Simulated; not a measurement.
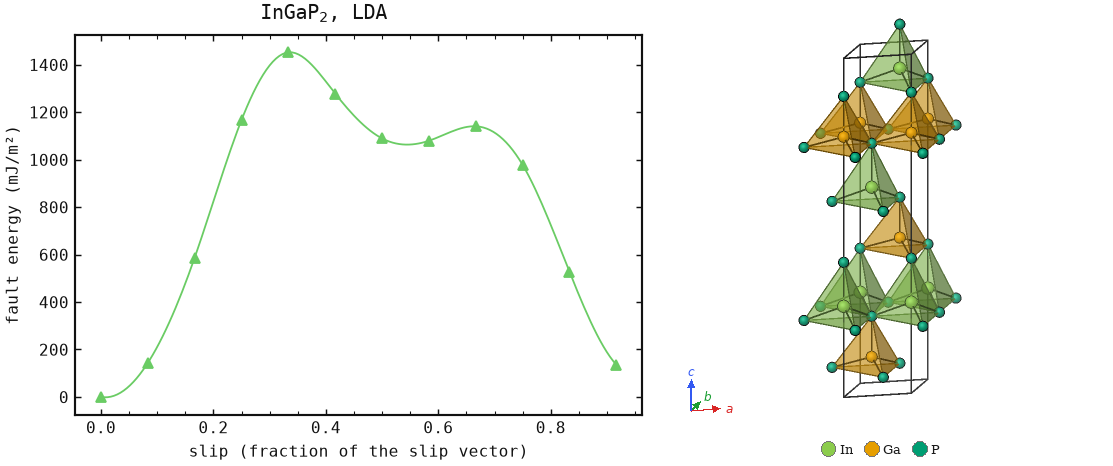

The plot gives the computed fault energy against slip for InGaP₂, space group R3m (No. 160). The cell is drawn beside the plot.

Structure:
```xyz
12
Lattice="-2.0274 -3.5115 0.0000 2.0274 -3.5115 0.0000 0.0000 0.0000 19.9030" Properties=species:S:1:pos:R:3 pbc="T T T"
In    0.0000   -7.0230    5.3439
In    0.0000   -2.3410   11.9782
In    0.0000   -4.6820   18.6126
Ga    0.0000   -7.0230   15.2949
Ga    0.0000   -2.3410    2.0262
Ga    0.0000   -4.6820    8.6605
P     0.0000   -7.0230   17.6704
P     0.0000   -2.3410    4.4017
P     0.0000   -4.6820   11.0361
P     0.0000   -7.0230    7.9255
P     0.0000   -2.3410   14.5599
P     0.0000   -4.6820    1.2912
```

How it was computed, with an electronic-structure code: rigid slide of a crystal across a plane by tilting cell vector c, one fault a cell, unrelaxed, by plane-wave density functional theory with PAW datasets, free energies less that of the undisturbed cell; scalar-relativistic. Level: LDA, no spin polarisation.

| setting | value |
| --- | --- |
| wave cutoff | 420 eV |
| k mesh | 9×9×2 |
| occupations | Gaussian |
| smearing width | 0.03 eV |
| k shift | (0, 0, 0) (mesh steps) |
| start | as given |
| height of the cut | 0 (fraction of cell vector c) |
| slip vector | (1, 1) (multiples of cell vectors a and b) |

From this curve and the settings, what does the calculation give for the shear traction and gap on the k mesh at the same points?

The shear traction goes from 0.00 GPa at slip 0.0000 to −4.66 GPa at 0.9167, not monotonically, with a high of 9.67 GPa at 0.1667 and a low of −8.19 GPa at 0.8333. The gap on the k mesh stays open and runs from 0.362 eV at slip 0.0000 to 0.334 eV at 0.9167, with its least value, 0.030 eV, at 0.3333.

```tsv
slip (fraction of the slip vector)	shear traction (GPa)	gap on the k mesh (eV)
0.0000	0.00	0.362
0.0833	5.05	0.342
0.1667	9.67	0.278
0.2500	8.84	0.126
0.3333	0.00	0.030
0.4167	-4.19	0.096
0.5000	-1.77	0.157
0.5833	1.12	0.152
0.6667	-0.01	0.079
0.7500	-5.92	0.102
0.8333	-8.19	0.262
0.9167	-4.66	0.334
```

Keep in mind: odd k mesh can miss points on the zone edge; reference crystal is not relaxed.

Timing: 12 of the runs behind this (LDA single point; inputs of 12 atoms) took 31 to 73 s of wall time each (median 51 s), on 2 threads of Arm Neoverse V1. Launch command: `dft run input.yaml --threads 2 --pin off --max-ram 5120MiB --backend cpu --events-out ev --progress --plain --runs-dir out`. The hosts were shared, so the times are rough. The program was a development build.
